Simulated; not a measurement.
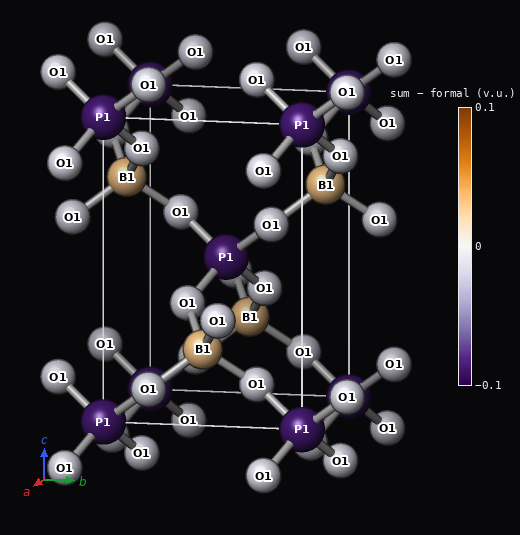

Atoms of BPO4 in space group I-4 coloured by their computed bond-valence sum less the size of their formal valence (view slightly off an axis).

Bond valence s = exp((R0 − d)/b), R0 fitted to published crystal structures with b = 0.37 Å; R0 in Å: B3+–O 1.365; P5+–O 1.614.

Origin of the cell: the geometry relaxed with DFT, PBE, plane waves, PAW.

```xyz
12
Lattice="4.4338 0.0000 0.0000 0.0000 4.4338 0.0000 0.0000 0.0000 6.7095" Properties=species:S:1:pos:R:3 pbc="T T T"
B     0.0000    2.2169    1.6774
P     0.0000    0.0000    0.0000
O     0.5885    1.1478    0.8518
O     3.3646    1.6284    2.5030
O     3.8452    3.2860    0.8518
O     1.0691    2.8054    2.5030
B     2.2169    0.0000    5.0321
P     2.2169    2.2169    3.3548
O     2.8054    3.3646    4.2065
O     1.1478    3.8452    5.8578
O     1.6284    1.0691    4.2065
O     3.2860    0.5885    5.8578
```

Site labels: B1 at 0.000, 0.500, 0.250; P1 at 0.000, 0.000, 0.000; O1 at 0.133, 0.259, 0.127.

### Which site departs most from its formal valence?

P1, whose sum is 4.91 against 5: it is underbonded, its bonds being long for the ion.

### Give the sums of all sites.

| site | x, y, z | formal valence | bond-valence sum | difference |
| --- | --- | --- | --- | --- |
| B1 | 0.000, 0.500, 0.250 | +3 | 3.03 | 0.03 |
| P1 | 0.000, 0.000, 0.000 | +5 | 4.91 | -0.09 |
| O1 | 0.133, 0.259, 0.127 | −2 | 1.99 | -0.01 |

### Is the structure strained by this measure?

The global instability index (root mean square of the differences over all atoms) is 0.04 v.u.: little strain. Cells relaxed with PBE tend to have slightly long bonds, which would lower such sums; a cell held at other lengths needn't follow.

The PBE relaxation behind this (6 atoms in its input) took 46 s (wall time) on 2 threads of AMD EPYC 7R13 (Zen 3). The command was `dft run input.yaml --threads 2 --pin off --max-ram 29491MiB --backend cpu --events-out ev --progress --plain --runs-dir out`. The host was shared, so the time is rough. The program was a development build.
